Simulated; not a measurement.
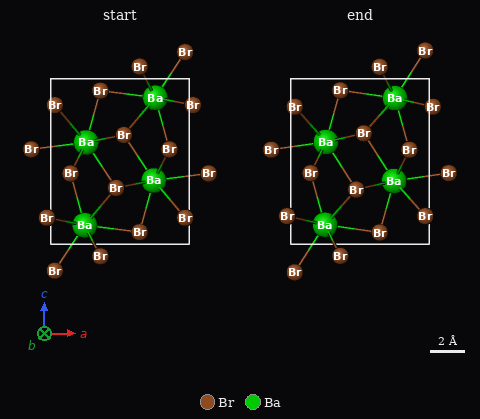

The structure of a crystal of BaBr$_{2}$ (set up in Pnma) before (left) and after (right) a relaxation, at one scale.

Style: ball-and-stick. Shown: the cell of the calculation, along the b axis.

The start goes back to a measured structure.

The calculation used an electronic-structure code, DFT, PAW plane waves, PBE. Set-up: plane-wave cutoff 420 eV; k-point mesh 4 × 4 × 2; occupations fermi dirac; smearing width 0.1 eV; no spin polarisation; atoms relaxed in a fixed cell; force threshold 0.03 eV/Å; at most 80 steps.

Q: Describe what moved and what it gained.

A: After 2 geometry steps the energy has fallen by 4.9 meV per atom. Largest force component: 0.25 eV/Å at the start, 0.02 eV/Å at the end. The largest moves, 0.097 Å, are those of Br atoms. Largest moves by element: Br 0.097 Å, Ba 0.030 Å. The lattice vectors keep their values. Among the contacts that change: Ba–Br 3.228 → 3.344 Å, Ba–Br 3.790 → 3.715 Å, Ba–Br 3.349 → 3.365 Å, Ba–Br 3.283 → 3.276 Å. Bond angles that change, for instance: Ba–Br–Ba 151.5° → 154.1°. The space group stays Pnma (No. 62). Cost: 2 min on 2 threads of Intel(R) Xeon(R) Platinum 8488C (Sapphire Rapids), on a shared host, peak memory 0.93 GiB.
